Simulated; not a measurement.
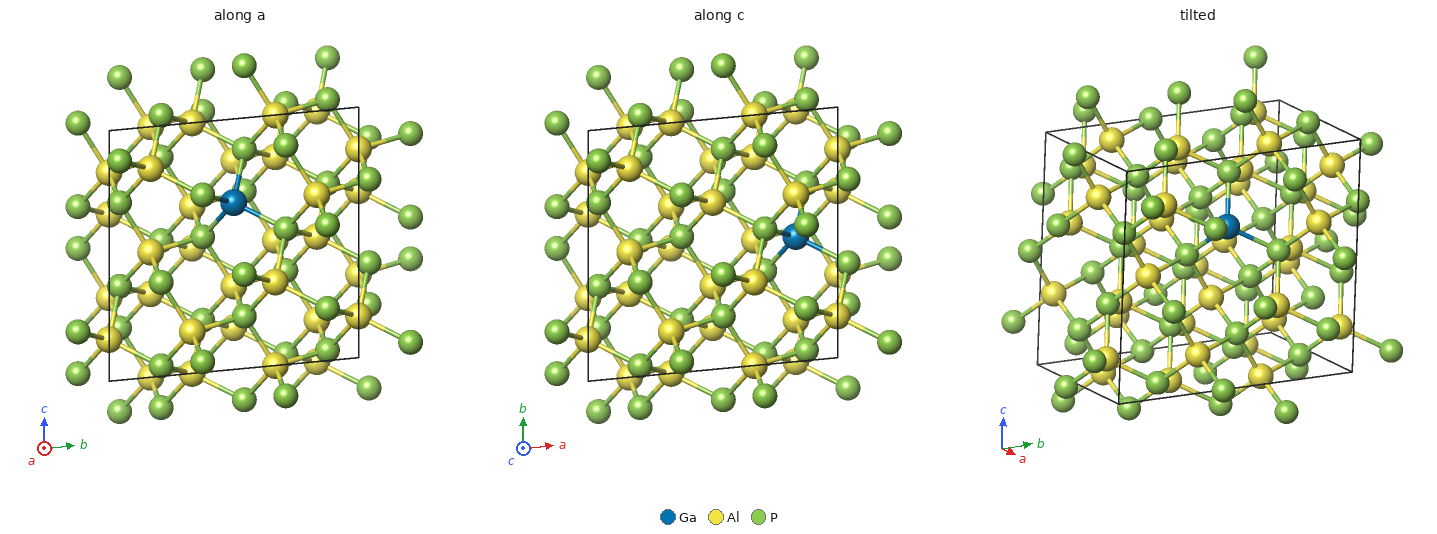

Drawn in the ball-and-stick manner and seen along the a axis, along the c axis and slightly off an axis. The frame is the simulation cell; atoms at its boundary are shown with their periodic copies. Some atoms of the next cells are drawn as well. Cell: a = 10.058 Å, b = 10.058 Å, c = 10.058 Å, α = 84.05°, β = 84.05°, γ = 84.05°.

State composition, symmetry and coordination.

It has the composition Al23GaP24. The symmetry is that of R3 (No. 146), on a rhombohedral (trigonal R) lattice. In the cell are 23 Al, 1 Ga, 24 P, which makes 1 formula unit. Ga is linked to four P in a tetrahedral arrangement at about 2.4 Å. The Al atoms are each bonded to four P in a tetrahedral arrangement at about 2.4 Å. The coordination, counted out to bonding distance, is P 4. The bonds build a three-dimensional framework.

Origin of the cell: a structure listed in the Materials Project, repeated into a supercell with a point defect put in. The atoms were relaxed in a fixed cell with DFT PBE, scalar-relativistic, plane waves, PAW.

Time and hardware: the PBE relaxation behind this (48 atoms in its input) needed 2.2 min (wall time) on 4 threads of Arm Neoverse V1, with a peak memory of 3 GiB. Command: `dft run input.yaml --threads 4 --pin off --max-ram 6144MiB --backend cpu --events-out ev --progress --plain --runs-dir out`. The host was shared, and the program was a development build.
